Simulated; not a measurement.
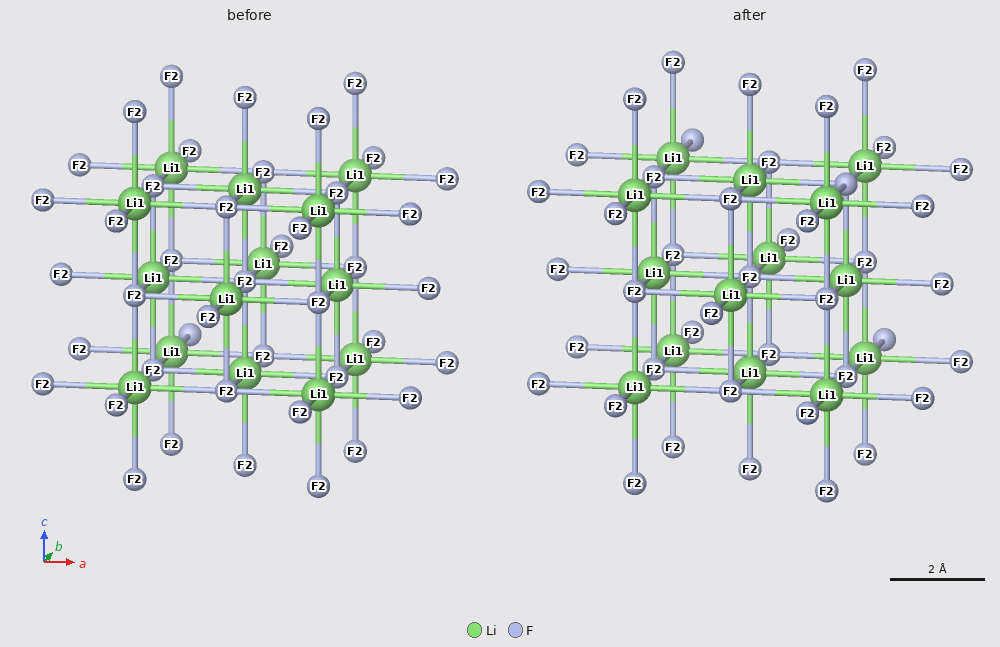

Left: a symmetric starting cell of LiF. Right: the same structure after one change, at the same scale. A ball-and-stick model of the conventional cell (4 times the calculation's cell), seen slightly off an axis. Lengths and directions refer to the drawn axes.

The calculation used DFT PBEsol, scalar-relativistic, plane waves, PAW. (plane-wave cutoff 420 eV; k-point mesh 10 × 10 × 10; occupations gaussian; smearing width 0.02 eV; no spin polarisation)

### What was changed?

All lengths are scaled by +4.5 % (volume +14.1 %), the atoms keeping their fractional coordinates. No relaxation follows. The starting cell wasn't computed here and needn't be at equilibrium, so the pressure needn't be due to the change alone.

### What does the change do?

Near-neighbour distances before and after: F–Li 2.014 → 2.105 Å. The space group stays Fm-3m (No. 225). The pressure is −7.8 GPa (not all of it need come from the change, since the unchanged cell can be under pressure at this level too). All forces vanish by symmetry.

Time and hardware: the PBEsol single point behind this (2 atoms in its input) took 5.3 s on one thread (processor not recorded). Command: `dft run input.yaml --threads 1 --pin off --max-ram 1331MiB --backend cpu --events-out ev --progress --plain --runs-dir out`. The program was a development build.
